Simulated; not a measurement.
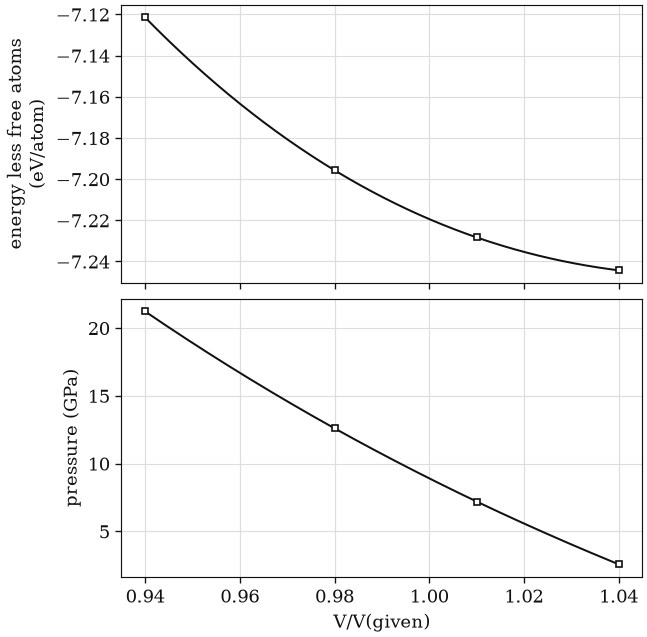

Plotted: energy less free atoms and pressure against V/V(given) for MoS₂, space group P6_3/mmc (No. 194).

Starting cell:
```
CELL_PARAMETERS angstrom
3.16100 0.00000 0.00000
-1.58050 2.73750 0.00000
0.00000 0.00000 12.29500
ATOMIC_POSITIONS crystal
Mo 0.33333 0.66667 0.25000
Mo 0.66667 0.33333 0.75000
S 0.33333 0.66667 0.62750
S 0.66667 0.33333 0.12750
S 0.33333 0.66667 0.87250
S 0.66667 0.33333 0.37250
```

Computed with an electronic-structure code: periodic Kohn-Sham DFT of a crystal at fixed atoms, scaled to the stated factor times the given cell; pressure positive in compression, energy less spherical unpolarised free atoms. Level: PBE.

method all-electron LAPW; relativity scalar; k mesh 10×10×3; occupations Fermi–Dirac; smearing width 0.03 eV; basis error target 1 (meV/atom); nucleus Gaussian.

V(given) is 17.73 Å³/atom.

**What does the energy less free atoms do across the range?**

It falls from −7.1215 eV/atom at V/V(given) 0.94 to −7.2443 eV/atom at 1.04.

**How does the pressure vary with V/V(given)?**

It falls from 21.2 GPa at V/V(given) 0.94 to 2.6 GPa at 1.04.

Limits of the calculation: the volumes run don't bracket the minimum of the energy, so any equilibrium value is extrapolated; the atomic fractions, and in a volume scan the shape, are frozen while scaling, which makes layered, chain and framework solids too stiff.

Timing: 4 timed runs behind this (inputs of 6 atoms) needed 34 to 35 s of wall time each, on 2 threads of Intel Xeon Platinum 8488C (Sapphire Rapids). Launch command: `dft run input.yaml --threads 2 --pin off --max-ram 6144MiB --backend cpu --events-out ev --progress --plain --runs-dir out`. The hosts were shared with other jobs. The program was a development build.
